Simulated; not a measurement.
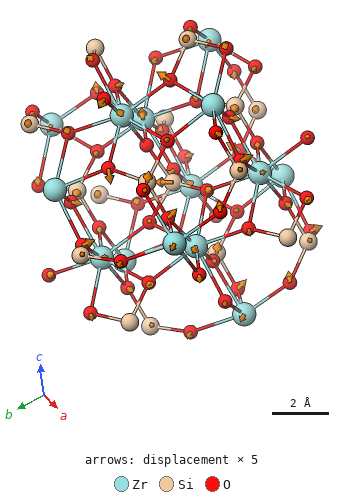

This is a relaxation of solid ZrSiO4 (set up in P1). The starting structure is drawn; orange arrows show the displacements, 5 times their true length.

A ball-and-stick model of the atoms within 5.8 Å of the atom that moves most (axes of the cell of the calculation), seen from a free direction.

Method: DFT PBEsol, scalar-relativistic, plane waves, PAW.

Input
```yaml
crystal:
  lattice:
    - [-6.6161707342, 0.0, 0.0]
    - [0.0, 6.6161707342, 0.0]
    - [3.3080853671, -3.3080853671, -8.9654080826]
  atoms:
    - { symbol: Zr, position: [0.3422997288, 0.3328996984, 0.663092487] }
    - { symbol: Zr, position: [0.6641093082, 0.6734266928, 0.3329527912] }
    - { symbol: Zr, position: [0.0022725102, -0.0061632932, 1.0039693625] }
    - { symbol: Zr, position: [0.2483626376, 0.7511781883, 0.4971872418] }
    - { symbol: Zr, position: [0.5767461136, 0.0752692409, 0.1675943904] }
    - { symbol: Zr, position: [0.9064138351, 0.4116473639, 0.8195998262] }
    - { symbol: Si, position: [0.8447387896, 0.8340104019, 0.6735054275] }
    - { symbol: Si, position: [0.1764099309, 0.17331557, 0.3285782972] }
    - { symbol: Si, position: [0.5018745223, 0.4976668153, 1.001316713] }
    - { symbol: Si, position: [0.7456311666, 0.2249232713, 0.4902192193] }
    - { symbol: Si, position: [0.0795188388, 0.5865341046, 0.163569588] }
    - { symbol: Si, position: [0.408111179, 0.9072587876, 0.8262519008] }
    - { symbol: O, position: [0.8904568739, 0.7018543522, 0.7874982765] }
    - { symbol: O, position: [0.2224628264, 0.0380929797, 0.4481696391] }
    - { symbol: O, position: [0.5496297422, 0.3734562549, 0.1198957236] }
    - { symbol: O, position: [0.623779214, 0.3092001721, 0.6201259142] }
    - { symbol: O, position: [0.9619390767, 0.6510109529, 0.2924953967] }
    - { symbol: O, position: [0.2954115291, 0.9764705019, 0.960114] }
    - { symbol: O, position: [0.9857913002, 0.2981537412, 0.6210017727] }
    - { symbol: O, position: [0.3215161208, 0.6573320953, 0.2846092067] }
    - { symbol: O, position: [0.6577884179, 0.972822558, 0.9551375121] }
    - { symbol: O, position: [0.227240556, 0.4113586799, 0.4652989926] }
    - { symbol: O, position: [0.5601507134, 0.7449751371, 0.1258258867] }
    - { symbol: O, position: [0.8991941628, 0.0789688843, 0.7810088621] }
    - { symbol: O, position: [0.9626760577, 0.7745189063, 0.5508574605] }
    - { symbol: O, position: [0.2888806024, 0.117704248, 0.2074737575] }
    - { symbol: O, position: [0.6207147528, 0.449542928, 0.8786052411] }
    - { symbol: O, position: [0.693228425, 0.3749734, 0.376622072] }
    - { symbol: O, position: [0.0194389526, 0.7053571671, 0.0347964005] }
    - { symbol: O, position: [0.3650752108, 0.0279341978, 0.7038793068] }
    - { symbol: O, position: [0.6994969563, 0.0130862755, 0.3828888549] }
    - { symbol: O, position: [0.0181908723, 0.3307205875, 0.0470949258] }
    - { symbol: O, position: [0.3653904253, 0.6712689145, 0.7092128563] }
    - { symbol: O, position: [0.9245182388, 0.1117561499, 0.2146189489] }
    - { symbol: O, position: [0.2632544455, 0.4353190951, 0.8755324581] }
    - { symbol: O, position: [0.5875086968, 0.7856963839, 0.5505235512] }
basis:
  ecutwfc: 420
  xc_grid: 2
kpoints:
  mp_grid: { grid: [2, 2, 2], shift: [0.0, 0.0, 0.0] }
hamiltonian:
  xc: pbesol
scf:
  occupations: { method: gaussian, width: 0.02 }
output:
  forces: true
  stress: false
  eigenvalues: true
relax:
  adjacent_minimum: "off"
  f_tol: 0.03
  max_steps: 25
```

Run as
```bash
dft run input.yaml --threads 8 --pin off --max-ram 16384MiB --backend cpu --events-out ev --progress --plain --runs-dir out
```

**What happened in the run?**

After 3 geometry steps the energy has fallen by 2.658 eV per cell of the calculation. The largest force component goes from 10 to 0.0011 eV/Å. The largest move is that of Si10, 0.15 Å roughly along [0 3 1]. Largest moves by element: Si 0.15 Å, O 0.12 Å, Zr 0.12 Å. The lattice vectors keep their values. Among the contacts that change: Si10–O31 1.423 → 1.630 Å, Zr6–O32 2.412 → 2.265 Å, Zr1–O22 2.129 → 2.265 Å, Zr6–O19 2.139 → 2.265 Å. Bond angles that change, for instance: Zr4–O22–Si8 139.8° → 149.7°, Zr5–O28–Si10 92.0° → 98.9°, O22–Si8–O26 122.9° → 116.1°. The space group (tolerance 0.01 Å) goes from P1 (No. 1) to I4_1/amd (No. 141).

Cost: the PBEsol relaxation behind this (36 atoms in its input) took 34 s on 8 threads of Arm Neoverse N1, with a peak memory of 2.4 GiB. The host was shared, so the time is rough. The program was a development build.
